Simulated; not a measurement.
Consider BeS.

```
CELL_PARAMETERS angstrom
0.00000 -2.41899 -2.41899
0.00000 -2.41899 2.41899
-4.95070 0.00000 0.00000
ATOMIC_POSITIONS crystal
Be 0.50000 0.50000 0.50380
Be 0.00000 0.00000 0.00380
S 0.50000 0.00000 0.24893
S 0.00000 0.50000 0.74893
```

Space group Imm2; changed on purpose from its base cell (mode 4 frozen in at -0.018 Å, normal strain along x +0.0233); computed pressure about −2 GPa in this cell.

Level of theory: DFT PBEsol, scalar-relativistic, plane waves, PAW.

Question: What can the converged valence pseudo-density and electron localisation function tell about the bonding?

Answer: Be–S (2.13 Å): the density is about 0.64 e/Å³ at the midpoint; the ELF peaks at about 0.95 between the atoms, as expected for a shared but strongly polarised pair.

Question: Metal or insulator at this level of theory?

Answer: It is gapped, with a Kohn–Sham gap of 2.8 eV on the k-point mesh (the band edges may lie off the mesh, which would make the gap smaller).

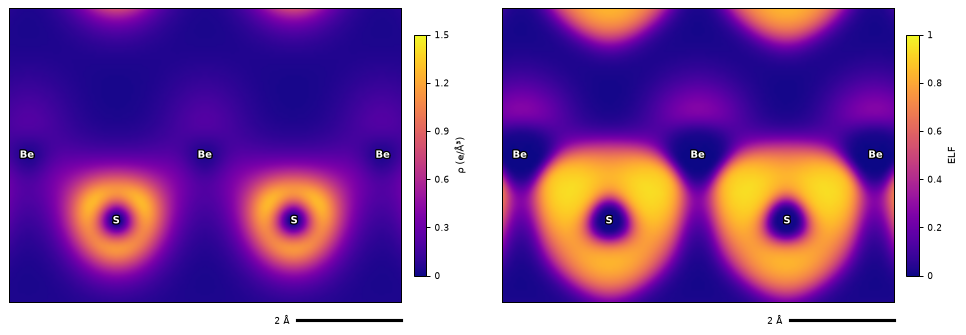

Computed valence pseudo-density and electron localisation function on the (100) plane of the conventional cell, in this order. 

Core electrons are frozen (PAW), and the valence fields are smoothed inside the atomic spheres.

Cost: the PBEsol single point behind this (2 atoms in its input) took 3.2 s (wall time) on one thread of Arm Neoverse V2, with a peak memory of 0.31 GiB. The command was `dft run input.yaml --threads 1 --pin off --max-ram 2048MiB --backend cpu --events-out ev --progress --plain --runs-dir out`. The host was shared, and the program was a development build.
